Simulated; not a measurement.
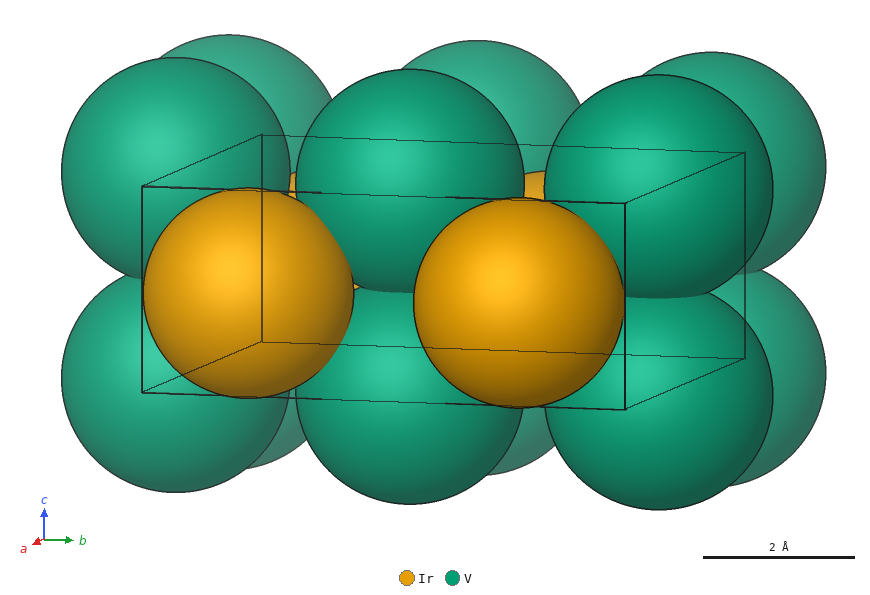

Space-filling drawing of the structure, looking slightly off an axis. Atoms at the boundary of the conventional unit cell (the box) are drawn once for each face, edge or corner they touch. Cell: a = 5.73 Å, b = 6.69 Å, c = 2.77 Å, α = 90.00°, β = 90.00°, γ = 90.00°.

Where the cell comes from: a structure as deposited in the Crystallography Open Database, scaled to 97.1 % of the listed volume. No relaxation was applied. An electronic-structure calculation with the program was run on it.

### What is this?

Its composition is VIr. It is base-centred orthorhombic, space group Cmmm (No. 65). In the cell are 4 V, 4 Ir, which makes 4 formula units.

The numbers come from DFT, PAW plane waves, PBEsol+U, using a 420 eV plane-wave basis, k-points about 0.36 Å⁻¹ apart, Fermi-Dirac smearing of 0.1 eV, U_eff = 1.16 eV on V d, collinear spins.

### Which atoms carry magnetic moments in this run, and how do they order?

The state reached is ferromagnetic. Sizes: V 0.3 μB; net moment 0.7 μB in the run's cell of 4 atoms.

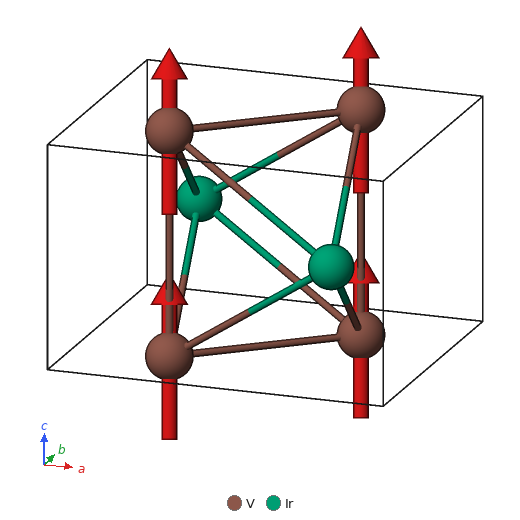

Site moments above 0.25 μB as arrows, small induced ones on non-metal atoms left out (red along the largest or up, blue against, purple across). The run's cell of 4 atoms is drawn, so axes and origin can differ from the first picture.

### What does the calculation say: metal or gapped?

No gap: in this calculation bands cross the Fermi level.

### How are the electrons shared out in a Bader analysis?

V +1.10 e; Ir -1.10 e.

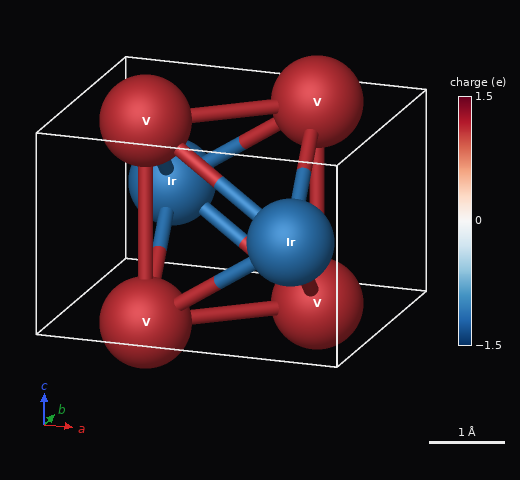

The atoms coloured by those charges. The run's cell of 4 atoms is drawn, so axes and origin can differ from the first picture.

### Does this geometry sit at a stationary point of the energy?

No. The largest force is 1.11 eV/Å, on V. The pressure is 4.1 GPa, so the cell would expand. The stress isn't hydrostatic: its largest component is 6.4 GPa in size.

Run time: the run behind this (4 atoms in its input) took 94 s on one thread (processor not recorded). The program was a development build.
